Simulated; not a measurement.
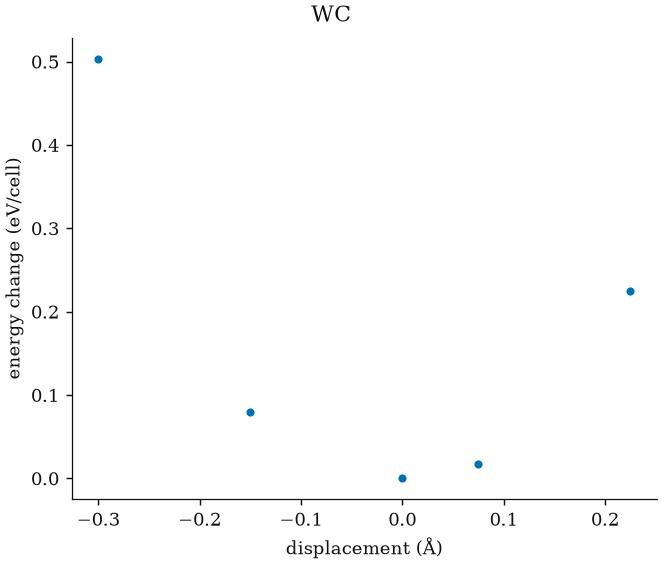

The figure shows the energy change against displacement for WC, space group Fm-3m (No. 225).

The given structure:
```xyz
8
Lattice="4.3800 0.0000 0.0000 0.0000 -4.3800 0.0000 0.0000 0.0000 -4.3800" Properties=species:S:1:pos:R:3 pbc="T T T"
W     0.0000   -4.3800   -4.3800
W     2.1900   -2.1900   -4.3800
W     2.1900   -4.3800   -2.1900
W     0.0000   -2.1900   -2.1900
C     2.1900    0.0000    0.0000
C     0.0000   -2.1900    0.0000
C     0.0000    0.0000   -2.1900
C     2.1900   -2.1900   -2.1900
```

How it was computed, with an electronic-structure code: one atom of a crystal moved along a line, all else fixed, by plane-wave density functional theory with PAW datasets, free energies less that of the undisturbed cell; scalar-relativistic. Level: PBE, no spin polarisation.

```tsv
setting	value
wave cutoff	420 eV
k mesh	14×14×14
occupations	Gaussian
smearing width	0.15 eV
k shift	(0, 0, 0) (mesh steps)
start	relaxed
moved atom	1
direction	(-1, 0, 0) (Cartesian unit vector)
```

Question: Is the starting structure at a minimum along this coordinate?

Answer: Yes: the energy rises on both sides of the starting structure, which is therefore a minimum along this path.

Cost: 5 of the runs behind this (PBE single point; inputs of 8 atoms) took 21 to 92 s of wall time each (median 89 s), on one thread of Arm Neoverse V1. Launch command: `dft run input.yaml --threads 1 --pin off --max-ram 2560MiB --backend cpu --events-out ev --progress --plain --runs-dir out`. The hosts were shared, and the program was a development build.
